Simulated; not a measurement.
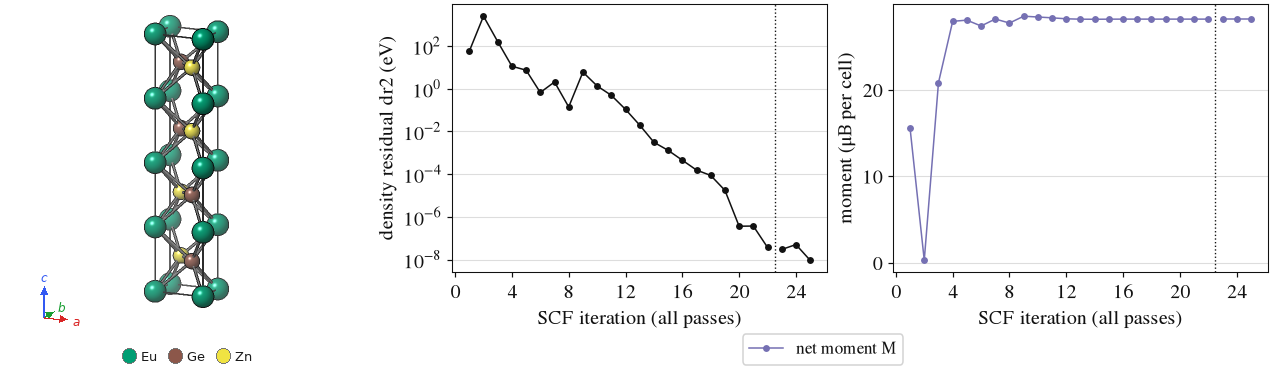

Beside the plot: the structure in its conventional cell.

The plot shows the SCF iterations of a calculation: density residual dr2, magnetic moments. The dotted line parts a first SCF on fewer bands from the closing SCF on all bands, which starts from the first one's density. dr2 is the charge part; the magnetisation has a residual of its own.

EuZnGe (12 atoms in the cell), run with an electronic-structure code.

```
crystal:
  lattice:
    - [4.2313147848, -2.8e-09, 0.0]
    - [-2.11565739, 3.6644260965, 0.0]
    - [0.0, 0.0, 16.7493724875]
  atoms:
    - { symbol: Eu, position: [0.0, 0.0, 0.0], spin: 0.2 }
    - { symbol: Eu, position: [0.0, 0.0, 0.5], spin: 0.2 }
    - { symbol: Eu, position: [0.0, 0.0, 0.75], spin: 0.2 }
    - { symbol: Eu, position: [0.0, 0.0, 0.25], spin: 0.2 }
    - { symbol: Ge, position: [0.3333333333, 0.6666666667, 0.8787839437], spin: 0.2 }
    - { symbol: Ge, position: [0.6666666667, 0.3333333333, 0.1212160563], spin: 0.2 }
    - { symbol: Ge, position: [0.6666666667, 0.3333333333, 0.3787839437], spin: 0.2 }
    - { symbol: Ge, position: [0.3333333333, 0.6666666667, 0.6212160563], spin: 0.2 }
    - { symbol: Zn, position: [0.6666666667, 0.3333333333, 0.8734977565], spin: 0.2 }
    - { symbol: Zn, position: [0.3333333333, 0.6666666667, 0.1265022435], spin: 0.2 }
    - { symbol: Zn, position: [0.3333333333, 0.6666666667, 0.3734977565], spin: 0.2 }
    - { symbol: Zn, position: [0.6666666667, 0.3333333333, 0.6265022435], spin: 0.2 }
basis:
  ecutwfc: 420
kpoints:
  mp_grid: { grid: [9, 9, 2] }
hamiltonian:
  xc: pbesol
  hubbard: { sites: [{ species: Eu, l: f, u_eff: 1.0 }], double_counting: fll }
scf:
  occupations: { method: gaussian, width: 0.05 }
  lower_state_search: "off"
output:
  forces: true
  eigenvalues: true
  stress: true
magnetization:
  spin_polarized: true
```

Command:
```bash
dft run input.yaml --threads 8 --pin off --max-ram 14336MiB --backend cpu --events-out ev --progress --plain --runs-dir out
```

Q: Did the calculation converge?

A: The run converged; it took 25 iterations in all. There are 2 passes, of 22 and 3 iterations. In pass 1 (steps counted along the axis), the residual falls unevenly and jumps up by a factor of two or more 3 times on the way down, most sharply at step 2 (by a factor of about 40). The program keeps the magnetisation out of the quasi-Newton mixer until iteration 7 and then restarts the mixer with it.

Q: Read the residual at the first and at the last step drawn.

A: It starts near 60 and ends near 9 × 10⁻⁹ eV.

Q: What happens to the magnetisation?

A: The net moment goes from 15.5 to 28.1 μB per cell, with excursions between 0.3 and 28.5 on the way.

The run behind this (12 atoms in its input) took 53 s of wall time on 8 threads of Arm Neoverse V1, with a peak memory of 2.4 GiB. The host was shared, and the program was a development build.
